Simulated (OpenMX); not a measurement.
## A series of single points on ZrO2

System: ZrO2 (P4₂/nmc, 6 atoms in the cell).
Method: Kohn-Sham DFT of a periodic cell, PBE, OpenMX 2013 PBE set, no spin polarisation (OpenMX 3.8.5).

The 7 runs differ only in the geometry, by an even scaling of the cell at fixed fractional positions. The structure derives from an entry of the Crystallography Open Database.

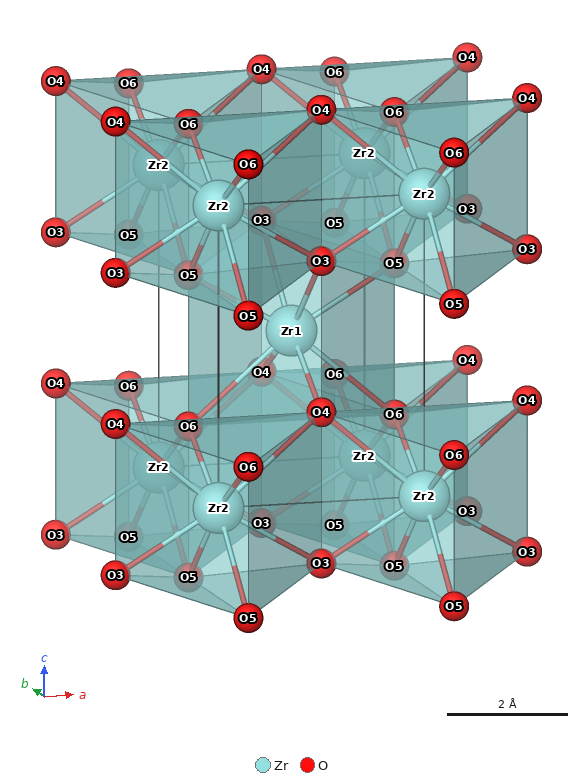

Figure 1. The structure of run 4 (polyhedral view of the cell of the calculation, seen slightly off an axis; polyhedra are completed across the faces of the cell; atoms are numbered from 1 in the order of the input). An atom can appear more than once, as a periodic image.

**Input of run 4**
```
System.CurrrentDirectory             ./
System.Name                          ZrO2
DATA.PATH                            ./DFT_DATA13
level.of.stdout                      1
level.of.fileout                     0
Species.Number                       2
<Definition.of.Atomic.Species
  Zr  Zr7.0-s3p2d1           Zr_PBE13
  O   O6.0-s2p2              O_PBE13
Definition.of.Atomic.Species>

Atoms.Number                         6
Atoms.SpeciesAndCoordinates.Unit     FRAC
<Atoms.SpeciesAndCoordinates
    1  Zr    0.5000000000    0.5000000000    0.5000000000   6.000  6.000
    2  Zr    0.0000000000    0.0000000000    0.0000000000   6.000  6.000
    3  O     0.5000000000    0.0000000000    0.7970000000   3.000  3.000
    4  O     0.5000000000    0.0000000000    0.2970000000   3.000  3.000
    5  O     0.0000000000    0.5000000000    0.7030000000   3.000  3.000
    6  O     0.0000000000    0.5000000000    0.2030000000   3.000  3.000
Atoms.SpeciesAndCoordinates>

Atoms.UnitVectors.Unit               Ang
<Atoms.UnitVectors
     3.5961000000    0.0000000000    0.0000000000
     0.0000000000    3.5961000000    0.0000000000
     0.0000000000    0.0000000000    5.1770000000
Atoms.UnitVectors>

scf.XcType                           GGA-PBE
scf.SpinPolarization                 off
scf.ElectronicTemperature            580.226
scf.energycutoff                     400.0
scf.maxIter                          100
scf.EigenvalueSolver                 band
scf.Kgrid                            7 7 5
scf.Mixing.Type                      rmm-diisk
scf.Init.Mixing.Weight               0.05
scf.Min.Mixing.Weight                0.001
scf.Max.Mixing.Weight                0.3
scf.Mixing.History                   25
scf.Mixing.StartPulay                8
scf.criterion                        1.0e-8
scf.stress.tensor                    on
MD.Type                              nomd
Band.dispersion                      on
Band.Nkpath                          9
<Band.kpath
   13   0.000000  0.000000  0.000000    0.000000  0.500000  0.000000  G X
   13   0.000000  0.500000  0.000000    0.500000  0.500000  0.000000  X M
   19   0.500000  0.500000  0.000000    0.000000  0.000000  0.000000  M G
    9   0.000000  0.000000  0.000000    0.000000  0.000000  0.500000  G Z
   13   0.000000  0.000000  0.500000    0.000000  0.500000  0.500000  Z R
   13   0.000000  0.500000  0.500000    0.500000  0.500000  0.500000  R A
   19   0.500000  0.500000  0.500000    0.000000  0.000000  0.500000  A Z
    9   0.000000  0.500000  0.000000    0.000000  0.500000  0.500000  X R
    9   0.500000  0.500000  0.000000    0.500000  0.500000  0.500000  M A
Band.kpath>
```

Command:
```bash
openmx ZrO2.dat -nt 1 > ZrO2.std
```

Run 5 has the same physical settings and fractional positions; its lattice vectors (Å) are:
```
   3.619916    0.000000    0.000000
   0.000000    3.619916    0.000000
   0.000000    0.000000    5.211286
```

**Results, with one run withheld**

```tsv
run	volume per atom (Å³)	free energy per atom, from the lowest run given (meV)	gap on the mesh (eV)
1	10.489	112.30	3.88
2	10.712	73.32	3.81
3	10.935	43.51	3.73
4	11.158	22.01	3.65
5	11.381	?	?
6	11.604	0.95	3.49
7	11.828	0.00	3.42
```

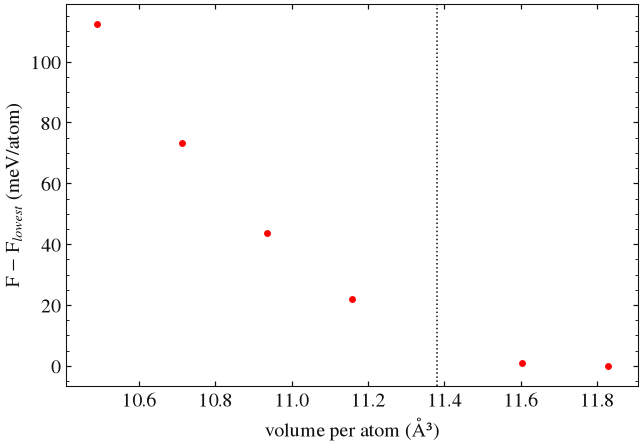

Figure 2. Free energy per atom of the runs given; the dotted line marks run 5.

Estimate the energy of run 5 from the others.

A cubic polynomial in V^(−2/3) (the Birch–Murnaghan form), fitted to the 6 runs given, misses them by at most 0.01 meV per atom. With x = V^(−2/3) − 0.20091 Å⁻², it reads F = 26.465 + 7221.6 x + 4.8759e+05 x² + 1.6415e+05 x³ (meV per atom). At run 5 it gives 8.07 meV per atom, and the run itself gives 8.08. The fit has its minimum at 11.751 Å³ per atom, where V d²F/dV² gives 220 GPa. Cell shape and fractional positions are held, so this is the stiffness under even scaling; the relaxed bulk modulus wasn't computed. The gap on the mesh goes, without turning, from 3.88 eV in run 1 to 3.42 eV in run 7; run 5 has 3.57 eV. These are gaps of this functional on this mesh, which can miss the band edges; they aren't the measured gap.

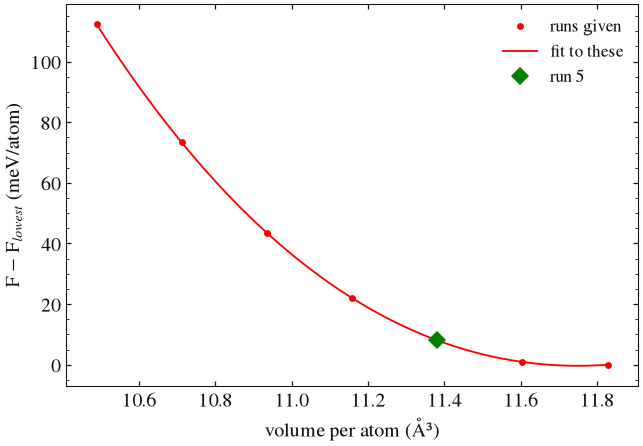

Figure 3. The fit and the withheld run.

**Some lines of the output (run 5)**
```
[...]
  Cell_Volume =    460.827474879009 (Bohr^3)
        Total energy (Hartree) at MD = 1
   kloop=0
   kloop=1
   kloop=122
```

Notes: With a small basis of atomic orbitals these values can differ much from converged plane-wave results.

Wall times with 6 atoms in the input: PBE single point (6 runs), 1.7 to 2 min each; PBE band structure, 2 min. They ran on one thread of Arm Neoverse V2. The times give a sense of scale, and aren't a controlled comparison. The hosts were shared, so the times are rough.
